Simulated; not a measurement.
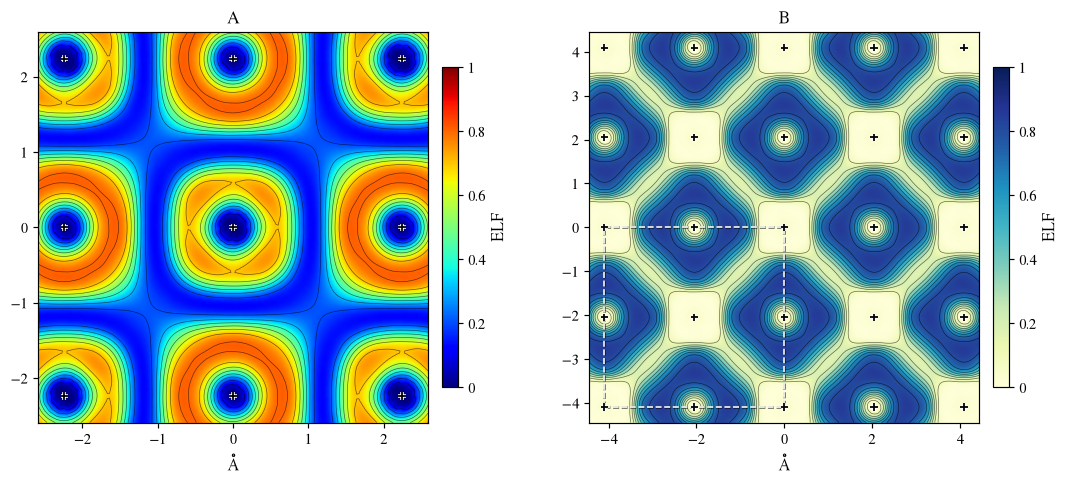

The electron localisation function of 2 systems, each on a plane through atoms (crosses mark nuclei in the plane).

These are results of an electronic-structure code, Kohn-Sham DFT of a periodic cell, PBE0, built-in PAW, not measurements.

System 1: TaN, the (100) plane of the conventional cell. Space group Fm-3m; a cell that goes back to a database of computed crystals (as listed there, or changed since), not necessarily the ambient phase; computed pressure about −21 GPa in this cell.

```xyz
8
Lattice="4.4808 0.0000 0.0000 0.0000 4.4808 0.0000 0.0000 0.0000 4.4808" Properties=species:S:1:pos:R:3 pbc="T T T"
Ta    2.2404    0.0000    0.0000
Ta    0.0000    2.2404    0.0000
Ta    0.0000    0.0000    2.2404
Ta    2.2404    2.2404    2.2404
N     0.0000    0.0000    0.0000
N     2.2404    2.2404    0.0000
N     2.2404    0.0000    2.2404
N     0.0000    2.2404    2.2404
```

System 2: AlN, the (100) plane of the conventional cell. Space group Fm-3m; a cell that goes back to a database of computed crystals (as listed there, or changed since), not necessarily the ambient phase; computed pressure about −12 GPa in this cell.

```
CELL_PARAMETERS angstrom
4.09598 0.00000 0.00000
0.00000 4.09598 0.00000
0.00000 0.00000 4.09598
ATOMIC_POSITIONS crystal
Al 0.50000 0.00000 0.00000
Al 0.00000 0.50000 0.00000
Al 0.00000 0.00000 0.50000
Al 0.50000 0.50000 0.50000
N 0.00000 0.00000 0.00000
N 0.50000 0.50000 0.00000
N 0.50000 0.00000 0.50000
N 0.00000 0.50000 0.50000
```

Q: Which map belongs to which system?

A: Panel A is system 1, TaN: the plane holds Ta and N. Ta–N (2.24 Å): the ELF peaks at about 0.80 in the valence shell of N, 0.7 Å from its nucleus, and is about 0.15 at the midpoint: no localised pair shows between them. Panel B is system 2, AlN: the plane holds Al and N. Al–N (2.05 Å): the ELF peaks at about 0.85 in the valence shell of N, 0.8 Å from its nucleus, and is about 0.80 at the midpoint.

Of two timed runs behind this (PBE0 single point; inputs of 2 atoms), the shorter needed 4.5 s of wall time and the longer 11 s, on 2 threads of Arm Neoverse V1. Launch command: `dft run input.yaml --threads 2 --pin off --max-ram 5632MiB --backend cpu --events-out ev --progress --plain --runs-dir out`. The hosts were shared, and the program was a development build.
